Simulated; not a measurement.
System: rocksalt KF, space group Fm-3m (No. 225), 2 atoms in the primitive cell, in a cell relaxed beforehand; cubic a = 5.308 Å. Here the cell is stretched along z by ±0.5 %, with x and y held, and the atoms are carried along without relaxing. Computed with an electronic-structure code: PBEsol, built-in PAW set, no spin polarisation, no spin-orbit coupling, 8×8×8 k mesh, 420 eV cutoff, fixed occupations.

Unstrained, the conduction levels that are followed lie 6.15 eV (Γ) and 8.13 eV (X) above the valence top at Γ.

How will the band edges respond?

For each 1 % of strain: −51 meV at Γ, +18 meV at X [001] and −18 meV at X [100]/[010]. For the X levels E[001] − E[100] = Ξu (εzz − εxx), and the splitting is +35 meV for 1 %, so Ξu = 3.5 eV. The threefold valence top splits at 16 meV for each 1 % of strain; under tension the single level lies below the pair. With E(single) − E(pair) = 3b (εzz − εxx), b = −0.53 eV.

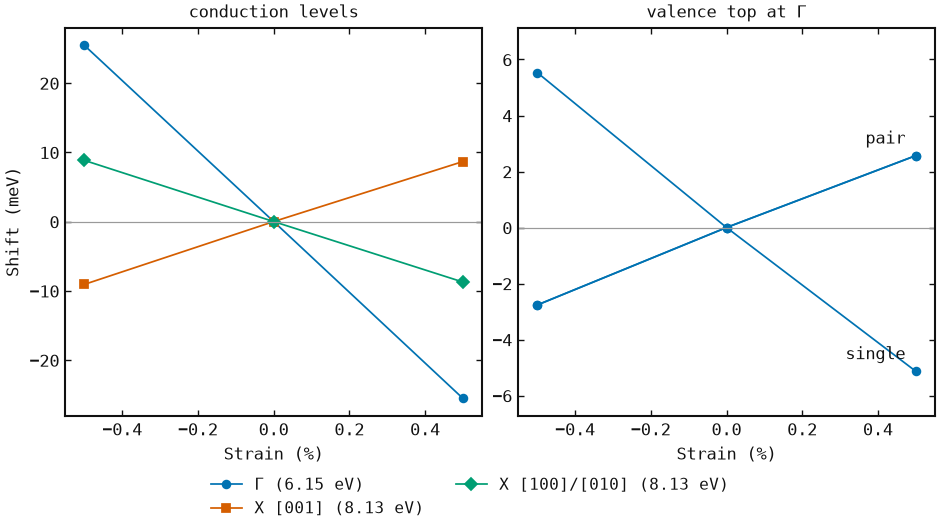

Shifts of the lowest conduction level at the points named, against the centre of the valence top at Γ (unstrained energies in the legend), and the splitting of that top about its centre. Directions are on the cubic axes.

The PAW data sets were made with another functional. LDA, GGA and most meta-GGA functionals understate gaps. Spin-orbit coupling, left out here, splits this threefold top even without strain.

Run times: 3 timed runs behind this (inputs of 2 atoms) took 1.1 to 1.7 s of wall time each, on one thread of Intel Xeon Platinum 8488C (Sapphire Rapids). Launch command: `dft run input.yaml --threads 1 --pin off --max-ram 3072MiB --backend cpu --events-out ev --progress --plain --runs-dir out`. The hosts were shared, so the times are rough. The program was a development build.
